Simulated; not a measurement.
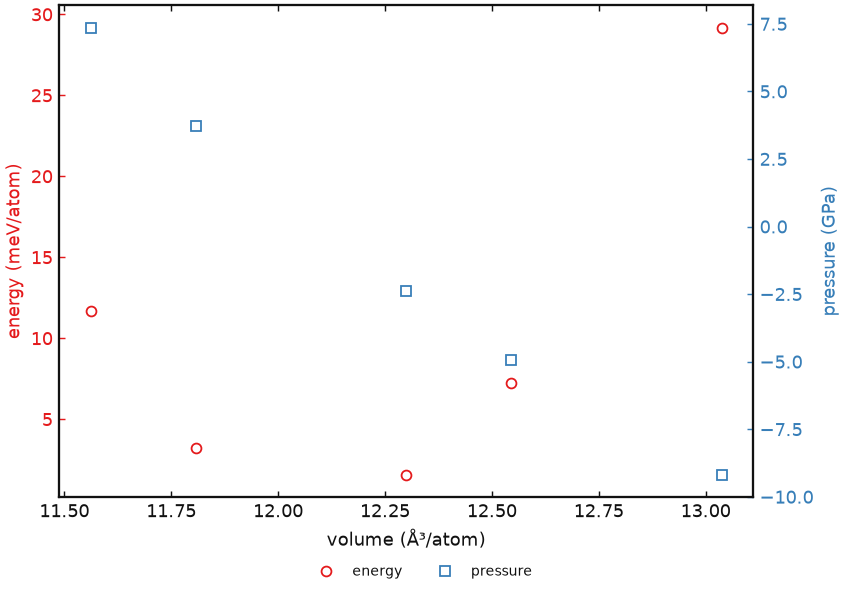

The picture above shows the energy and pressure against volume for ZnNi, space group Pm-3m (No. 221).

Cell as given: a = 2.908 Å, b = 2.908 Å, c = 2.908 Å, α = 90.00°, β = 90.00°, γ = 90.00°; 2 atoms.

How it was computed, with an electronic-structure code: plane-wave DFT, collinear spins; energies at scaled volumes of the given cell, shape and fractions fixed, counted from the fit's minimum, third-order Birch-Murnaghan fit. Level: PBE, collinear spin.

k mesh 9×9×9; occupations Fermi–Dirac; smearing width 0.05 eV; potentials built-in PAW; wave cutoff 420 eV; density cutoff 1680 eV.

The points at volume 12.05 Å³/atom and 12.79 Å³/atom are left out of the plot. What values does the calculation give there?

```csv
volume (Å³/atom),energy (meV/atom),pressure (GPa)
12.05,0.05,0.48
12.79,16.57,-7.19
```

Run time: a run of the PBE equation of state behind this (2 atoms in its input) took 25 s (wall time) on one thread of Intel Xeon at 2.3 GHz. The host was shared with other jobs. The program was a development build.
